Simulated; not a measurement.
## Single-point calculation of Si₁₆NO₃₂ (charge −1) (part 2 of 2)

Continued. System: Si₁₆NO₃₂ (defect cell, 49 atoms in the cell, total charge −1). Method: DFT PBE, scalar-relativistic, plane waves, PAW, spin-polarised; cutoff 420 eV, 2×2×2 k-mesh, Gaussian smearing of 0.05 eV, collinear spins. The structure derives from an entry of the Crystallography Open Database.

**Output, continued**
```
  k-point 1 ↑: bands = ["-17.7441", "-17.7103", "-17.5096", "-17.4407", "-17.3694", "-17.2059", "-16.9893", "-16.9507", "-16.8730", "-16.6996", "-16.4508", "-16.4036", "-16.3751", "-16.3375", "-16.1750", "-16.0564", "-16.0146", "-15.9623", "-15.9411", "-15.9253", "-15.8813", "-15.8716", "-15.8498", "-15.8228", "-15.7944", "-15.7780", "-15.6592", "-15.6299", "-15.5542", "-15.4030", "-15.2409", "-15.1846", "-7.1276", "-7.0173", "-6.9185", "-6.6854", "-6.6323", "-6.4775", "-6.1923", "-5.7887",
      "-5.6811", "-5.6517", "-5.1564", "-4.6986", "-4.6427", "-4.5976", "-4.3505", "-4.2610", "-4.1419", "-3.9912", "-3.9381", "-3.9210", "-3.8940", "-3.8342", "-3.7245", "-3.6043", "-3.5845", "-3.5433", "-3.4723", "-3.4461", "-3.2767", "-3.1471", "-3.0229", "-2.9207", "-1.7719", "-1.7167", "-1.6287", "-1.5760", "-1.5121", "-1.4724", "-1.3728", "-1.3263", "-1.2264", "-1.1746", "-1.1361", "-1.0802", "-1.0203", "-0.9764", "-0.9486", "-0.9189",
      "-0.8791", "-0.8242", "-0.7998", "-0.7515", "-0.7007", "-0.6340", "-0.5828", "-0.5494", "-0.5306", "-0.5031", "-0.4798", "-0.3769", "-0.3388", "-0.3204", "-0.3126", "-0.1450", "-0.1005", "-0.0689", "-0.0250", "0.0135", "0.1762", "0.2147", "0.2601", "0.2988", "0.3202", "0.3525", "0.4033", "0.4313", "0.4751", "0.5018", "0.6031", "0.6106", "0.6319", "0.6644", "0.7224", "0.8056", "0.8532", "0.8699", "0.9216", "0.9796",
      "0.9843", "1.0887", "1.1275", "1.1738", "1.1994", "1.3229", "1.4468", "1.6236", "1.8047", "5.8105", "6.7527", "8.2535", "8.3956", "9.2482", "9.2842", "9.3471", "9.6988", "10.2248", "10.2815", "10.3810", "10.4106", "10.4914", "10.5361", "10.6854", "10.8490", "10.9108", "10.9916", "11.0706", "11.1507", "11.1515", "11.2206", "11.2536", "11.3915", "11.4094", "11.4409", "11.4656", "11.6194", "11.6598", "11.7093", "11.7365",
      "11.8143", "11.8901", "11.9630", "12.0358", "12.1647", "12.1825", "12.2864", "12.3469", "12.4525", "12.4953", "12.5567", "12.6274", "12.6909", "12.8340", "12.8938", "13.0101", "13.1357", "13.1580", "13.2473", "13.2777", "13.2888"]
  k-point 2 ↑: bands = ["-17.8160", "-17.6833", "-17.4205", "-17.3919", "-17.3487", "-17.2367", "-17.1297", "-16.9825", "-16.6793", "-16.6600", "-16.6216", "-16.4934", "-16.4106", "-16.2311", "-16.1286", "-16.0623", "-16.0234", "-15.9816", "-15.9538", "-15.9053", "-15.8795", "-15.8662", "-15.8392", "-15.8251", "-15.8037", "-15.7407", "-15.6977", "-15.6274", "-15.5554", "-15.3624", "-15.2394", "-15.2025", "-7.2739", "-7.2132", "-6.8310", "-6.4859", "-6.4666", "-6.4322", "-6.2212", "-6.1786",
      "-5.5862", "-5.0920", "-5.0299", "-4.9894", "-4.9156", "-4.7380", "-4.3736", "-4.2318", "-4.1590", "-4.0042", "-3.9161", "-3.7729", "-3.7407", "-3.7189", "-3.6723", "-3.6345", "-3.5915", "-3.5368", "-3.5057", "-3.4595", "-3.2914", "-3.1858", "-3.0382", "-2.9098", "-1.7321", "-1.6684", "-1.6453", "-1.5688", "-1.5186", "-1.4748", "-1.4411", "-1.3524", "-1.3052", "-1.2644", "-1.2200", "-1.1525", "-1.0938", "-1.0091", "-0.9963", "-0.8935",
      "-0.8705", "-0.8331", "-0.8157", "-0.7484", "-0.7051", "-0.6673", "-0.6099", "-0.5795", "-0.5459", "-0.4828", "-0.4137", "-0.3976", "-0.2635", "-0.2233", "-0.1543", "-0.1163", "-0.0867", "-0.0748", "-0.0269", "0.0303", "0.0455", "0.1067", "0.2016", "0.2485", "0.2566", "0.2973", "0.3753", "0.4242", "0.4982", "0.5562", "0.6243", "0.6825", "0.7295", "0.7315", "0.8050", "0.8303", "0.8520", "0.8952", "0.9553", "0.9892",
      "1.0250", "1.0564", "1.1188", "1.1445", "1.2322", "1.3173", "1.4711", "1.6301", "1.8298", "5.8035", "6.7451", "8.0666", "8.3234", "9.5798", "9.6364", "9.7697", "9.7817", "9.8438", "10.1005", "10.3596", "10.4912", "10.5374", "10.6363", "10.6881", "10.7038", "10.7170", "10.8309", "10.9596", "11.0172", "11.1219", "11.1365", "11.2060", "11.2757", "11.3177", "11.3665", "11.4499", "11.4614", "11.5208", "11.5710", "11.6990",
      "11.8166", "11.9973", "12.0933", "12.1732", "12.2420", "12.3174", "12.4247", "12.4772", "12.5045", "12.5289", "12.6162", "12.6991", "12.7351", "12.7975", "12.9555", "13.0072", "13.0827", "13.1154", "13.1955", "13.2382", "13.3453"]
  k-point 7 ↓: bands = ["-17.7581", "-17.6586", "-17.4759", "-17.4605", "-17.4058", "-17.2791", "-16.9672", "-16.9360", "-16.8610", "-16.7337", "-16.4424", "-16.3932", "-16.3603", "-16.2727", "-16.1758", "-16.0586", "-16.0017", "-15.9949", "-15.9577", "-15.9359", "-15.9037", "-15.8754", "-15.8426", "-15.8314", "-15.7998", "-15.7412", "-15.6803", "-15.6190", "-15.5599", "-15.3592", "-15.2636", "-15.1978", "-7.1780", "-7.0657", "-6.9539", "-6.6711", "-6.6394", "-6.5895", "-5.9704", "-5.6735",
      "-5.6304", "-5.5399", "-5.1930", "-4.7502", "-4.7074", "-4.6438", "-4.5464", "-4.5144", "-4.1284", "-3.8592", "-3.8206", "-3.7386", "-3.7208", "-3.7057", "-3.6719", "-3.6614", "-3.6002", "-3.5348", "-3.5210", "-3.5131", "-3.2910", "-3.2090", "-3.0390", "-2.9070", "-1.7353", "-1.6586", "-1.5802", "-1.5624", "-1.5395", "-1.4856", "-1.4472", "-1.4375", "-1.3397", "-1.2484", "-1.2038", "-1.2032", "-1.1136", "-1.0134", "-0.9658", "-0.9338",
      "-0.9085", "-0.8855", "-0.8468", "-0.7262", "-0.6530", "-0.6057", "-0.5948", "-0.5649", "-0.5223", "-0.4621", "-0.4127", "-0.3396", "-0.1981", "-0.1672", "-0.1444", "-0.1111", "-0.0871", "-0.0357", "-0.0142", "0.0364", "0.0611", "0.1263", "0.1690", "0.1848", "0.2092", "0.2381", "0.3157", "0.3557", "0.5232", "0.5596", "0.5682", "0.7106", "0.7269", "0.7507", "0.8191", "0.8434", "0.8891", "0.9022", "0.9453", "0.9554",
      "1.0133", "1.0979", "1.1363", "1.1673", "1.2533", "1.2732", "1.4525", "1.6241", "1.8409", "5.8060", "6.7415", "8.4653", "8.5241", "9.1502", "9.1966", "9.3029", "9.6667", "10.4180", "10.4336", "10.5060", "10.5584", "10.6125", "10.6614", "10.7536", "10.8407", "10.8713", "10.8878", "10.9283", "10.9775", "10.9972", "11.0264", "11.0763", "11.1575", "11.1905", "11.2628", "11.3126", "11.4120", "11.4542", "11.5338", "11.6553",
      "11.7536", "11.9428", "12.1366", "12.1977", "12.2902", "12.3126", "12.3705", "12.3999", "12.5135", "12.5271", "12.5401", "12.6244", "12.7584", "12.8290", "12.8726", "12.9108", "13.0584", "13.0982", "13.2668", "13.5068", "13.5313"]
--- Löwdin populations: 49 sites ---
  site symbol       q [e]    m [muB]
     0     Si      2.2144     0.0000
     1     Si      2.2336     0.0000
     2     Si      2.2089    -0.0000
     3     Si      2.2182     0.0000
     4     Si      2.2072     0.0000
     5     Si      2.2080     0.0000
     6     Si      2.2292    -0.0000
     7     Si      2.2185     0.0000
     8     Si      2.2172     0.0000
     9     Si      2.2190     0.0000
    10     Si      2.2090     0.0000
    11     Si      2.2072     0.0000
    12     Si      2.2258    -0.0000
    13     Si      2.2063     0.0000
    14     Si      2.3830    -0.0000
    15     Si      2.2097     0.0000
    16      O      6.7914    -0.0000
    17      O      6.7921    -0.0000
    18      O      6.7909    -0.0000
    19      O      6.7971    -0.0000
    20      O      6.7931     0.0000
    21      O      6.7968    -0.0000
    22      O      6.5084    -0.0000
    23      O      6.7874    -0.0000
    24      O      6.7899    -0.0000
    25      O      6.7930     0.0000
    26      O      6.7757    -0.0000
    27      O      6.7802    -0.0000
    28      O      6.7942    -0.0000
    29      O      6.7934    -0.0000
    30      O      6.7869     0.0000
    31      O      6.7908    -0.0000
    32      O      6.7834    -0.0000
    33      O      6.7929    -0.0000
    34      O      6.7932    -0.0000
    35      O      6.7787    -0.0000
    36      O      6.7864    -0.0000
    37      O      6.7791    -0.0000
    38      O      6.7981     0.0000
    39      O      6.7873    -0.0000
    40      O      6.7904    -0.0000
    41      O      6.7756    -0.0000
    42      O      6.7913    -0.0000
    43      O      6.7964     0.0000
    44      O      6.7817    -0.0000
    45      O      6.7773    -0.0000
    46      O      6.8023    -0.0000
    47      O      6.7964    -0.0000
    48      N      5.7200    -0.0000
  spilling = 0.014096 (of n_electrons = 262.000000)
--- Bader charges: 49 sites ---
  site symbol  charge [e]  shift [e]    m [muB]
     0     Si      3.2845     0.0109     0.0000
     1     Si      3.2621     0.0105     0.0000
     2     Si      3.2912     0.0108     0.0000
     3     Si      3.2866     0.0103     0.0000
     4     Si      3.2930     0.0105     0.0000
     5     Si      3.2868     0.0109     0.0000
     6     Si      3.2762     0.0110     0.0000
     7     Si      3.2810     0.0110     0.0000
     8     Si      3.2806     0.0110     0.0000
     9     Si      3.2852     0.0106     0.0000
    10     Si      3.2878     0.0109     0.0000
    11     Si      3.2938     0.0102     0.0000
    12     Si      3.2805     0.0108     0.0000
    13     Si      3.2903     0.0108     0.0000
    14     Si      3.1853     0.0110     0.0000
    15     Si      3.2864     0.0109     0.0000
    16      O     -1.6498     0.0054     0.0000
    17      O     -1.6518     0.0055     0.0000
    18      O     -1.6487     0.0054     0.0000
    19      O     -1.6568     0.0047     0.0000
    20      O     -1.6518     0.0052     0.0000
    21      O     -1.6532     0.0055     0.0000
    22      O     -1.1277     0.0097     0.0000
    23      O     -1.6471     0.0054     0.0000
    24      O     -1.6478     0.0055     0.0000
    25      O     -1.6548     0.0056     0.0000
    26      O     -1.6418     0.0055     0.0000
    27      O     -1.6572     0.0048     0.0000
    28      O     -1.6547     0.0051     0.0000
    29      O     -1.6514     0.0054     0.0000
    30      O     -1.6526     0.0056     0.0000
    31      O     -1.6488     0.0055     0.0000
    32      O     -1.6468     0.0055     0.0000
    33      O     -1.6529     0.0051     0.0000
    34      O     -1.6541     0.0054     0.0000
    35      O     -1.6473     0.0056     0.0000
    36      O     -1.6490     0.0055     0.0000
    37      O     -1.6508     0.0052     0.0000
    38      O     -1.6625     0.0051     0.0000
    39      O     -1.6500     0.0054     0.0000
    40      O     -1.6467     0.0055     0.0000
    41      O     -1.6468     0.0054     0.0000
    42      O     -1.6494     0.0054     0.0000
    43      O     -1.6551     0.0054     0.0000
    44      O     -1.6452     0.0053     0.0000
    45      O     -1.6456     0.0055     0.0000
    46      O     -1.6613     0.0052     0.0000
    47      O     -1.6544     0.0054     0.0000
    48      N     -1.1374     0.0161     0.0000
  estimated error of the sums over rays = 6.2e-4 e
```

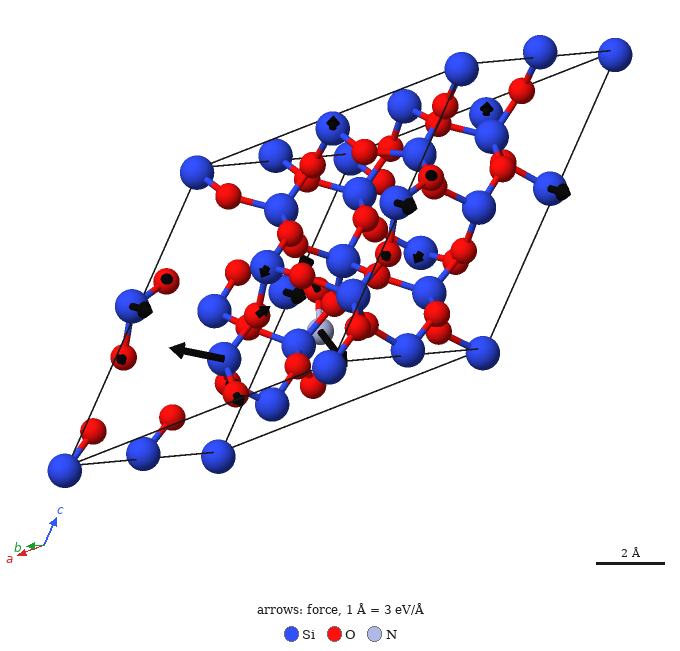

**Figure 1.** Forces on the atoms as black arrows (ball-and-stick view of the cell of the calculation, seen at an oblique angle); the smallest are left out. The largest act on Si15 (5.11 eV/Å); N49 (4.48 eV/Å); O23 (4.48 eV/Å); Si2 (3.12 eV/Å), among others. Atoms are counted from 1 in the order of the input and aren't labelled in the picture. The geometry is not a stationary point of this energy.

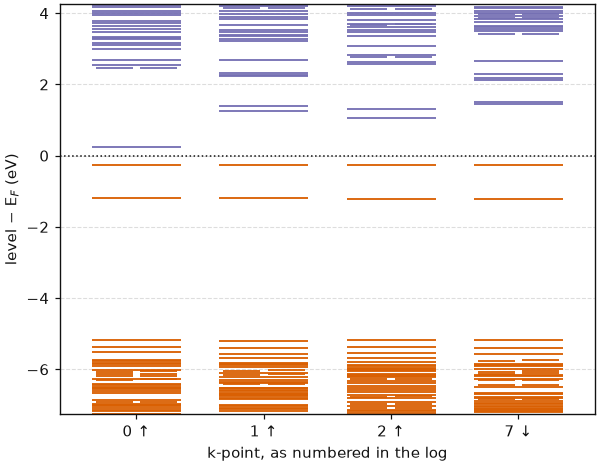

**Figure 2.** Kohn–Sham levels near the Fermi level (dotted) at the few k-points that the log prints; levels within 0.02 eV of each other stand side by side. Among these points the highest filled and lowest empty levels are 0.51 eV apart, which is the gap on the mesh.

This output came from the following input.

**Input file**
```yaml
crystal:
  lattice:
    - [9.4962, 0.0, 0.0]
    - [0.0, 9.4962, 0.0]
    - [-4.7481, -4.7481, 7.488]
  atoms:
    - { symbol: Si, position: [0.0064960306, -0.0041024542, -0.014590199] }
    - { symbol: Si, position: [0.0173544646, 0.0184054978, 0.5418177698] }
    - { symbol: Si, position: [0.4840972005, 0.0104880431, 0.4880151443] }
    - { symbol: Si, position: [0.4851236211, -0.0184814521, -0.0484296603], spin: 0.2 }
    - { symbol: Si, position: [0.0019273377, 0.4676368267, 0.494352277] }
    - { symbol: Si, position: [0.0058816435, 0.514536247, 0.019108845] }
    - { symbol: Si, position: [0.5160668579, 0.5157753174, 0.0149347325] }
    - { symbol: Si, position: [0.4975636112, 0.4929490636, 0.4885057072] }
    - { symbol: Si, position: [0.1223012609, 0.3684455746, 0.2445873423] }
    - { symbol: Si, position: [0.1473864351, 0.3792040113, 0.77860859] }
    - { symbol: Si, position: [0.6311219593, 0.3846156944, 0.7541838069] }
    - { symbol: Si, position: [0.6189217495, 0.3597651979, 0.2398576282] }
    - { symbol: Si, position: [0.1257138885, 0.8475243602, 0.7329085499] }
    - { symbol: Si, position: [0.1096299025, 0.8954224701, 0.255930901] }
    - { symbol: Si, position: [0.5817372405, 0.8811891869, 0.2075265256], spin: 0.2 }
    - { symbol: Si, position: [0.6327439512, 0.8654421741, 0.7232483128] }
    - { symbol: O, position: [0.3088184501, 0.4967014719, 0.3723655176] }
    - { symbol: O, position: [0.3267197252, 0.5134897204, 0.8904647537] }
    - { symbol: O, position: [0.8211720142, 0.5035879892, 0.8752886318] }
    - { symbol: O, position: [0.8133968694, 0.4666260517, 0.3744206821] }
    - { symbol: O, position: [0.3004947883, 0.969407278, 0.8081563635] }
    - { symbol: O, position: [0.2958034179, 1.026546981, 0.3939831012] }
    - { symbol: O, position: [0.8396294519, 1.069803862, 0.4894282148], spin: 0.11 }
    - { symbol: O, position: [0.8217597657, 0.9851824358, 0.8412339644] }
    - { symbol: O, position: [0.1242193262, 0.18684362, 0.107864788] }
    - { symbol: O, position: [0.1682588031, 0.1912997827, 0.6898297904] }
    - { symbol: O, position: [0.6184089365, 0.1937479003, 0.6227238702] }
    - { symbol: O, position: [0.5973515814, 0.1741219993, 0.0898136859], spin: 0.2 }
    - { symbol: O, position: [0.1224888613, 0.6570227985, 0.6166160827] }
    - { symbol: O, position: [0.1212449795, 0.7070093419, 0.1531267104] }
    - { symbol: O, position: [0.6323028742, 0.7077478421, 0.1359895385] }
    - { symbol: O, position: [0.6265993563, 0.6753189159, 0.5958523258] }
    - { symbol: O, position: [0.0637101391, 0.3487549644, 0.3647330509] }
    - { symbol: O, position: [0.0882032724, 0.4005871158, 0.9124120045] }
    - { symbol: O, position: [0.577221041, 0.3916107598, 0.8879987542] }
    - { symbol: O, position: [0.5456329816, 0.3531188071, 0.3551964747] }
    - { symbol: O, position: [0.0892155482, 0.8725907334, 0.8841479853] }
    - { symbol: O, position: [0.0282199838, 0.9052338422, 0.36896955] }
    - { symbol: O, position: [0.5141526885, 0.8888715022, 0.3304087912] }
    - { symbol: O, position: [0.5770351231, 0.8715683653, 0.8554992756], spin: 0.2 }
    - { symbol: O, position: [-0.0048191262, 0.4427156112, 0.1339960471] }
    - { symbol: O, position: [0.0125548777, 0.4073659773, 0.6243618418] }
    - { symbol: O, position: [0.5084172992, 0.4503078055, 0.6312887458] }
    - { symbol: O, position: [0.5183419256, 0.4541226853, 0.141199768] }
    - { symbol: O, position: [-0.0122703873, 0.9038670994, 0.6098015899] }
    - { symbol: O, position: [-0.0072818532, 0.9408732474, 0.1101422582] }
    - { symbol: O, position: [0.4466098177, 0.8966423998, 0.0433282912], spin: 0.2 }
    - { symbol: O, position: [0.5022046715, 0.9279068728, 0.6021713121] }
    - { symbol: "N", position: [0.7580418401, 0.0490859853, 0.3217055693], spin: 0.37 }
magnetization:
  spin_polarized: true
total_charge: -1
basis:
  ecutwfc: 420
  fft_grid_basis: typed
kpoints:
  mp_grid: { grid: [2, 2, 2] }
hamiltonian:
  xc: pbe
  pseudopotentials: { kind: paw }
scf:
  occupations: { method: gaussian, width: 0.05 }
output:
  forces: true
  stress: false
  eigenvalues: true
  bader: true
  write_density: true
  volumetric_format: npy
  populations: true
```

Launched with:
```bash
dft run input.yaml --threads 4 --pin off --max-ram 10240MiB --backend cpu --events-out ev --progress --plain --runs-dir out
```

**Results in brief**

```tsv
quantity	value
outcome	converged
electrons treated	262
free energy	−28757.8437 eV
Fermi energy	7.013 eV
gap on the k-point mesh	0.51 eV
net moment of the cell	0.00 μB
integrated absolute moment	0.00 μB
largest force (length of the vector)	5.109 eV/Å
hardware	4 threads of Arm Neoverse V1, 24 GiB of memory available, shared host
wall time	3.6 min (CPU time 14 min)
peak memory	3.4 GiB
```

The program warns: starting moments were lost or changed. The cell is charged and computed with a neutralising background, so its energy and pressure depend on the cell and aren't those of a real crystal.
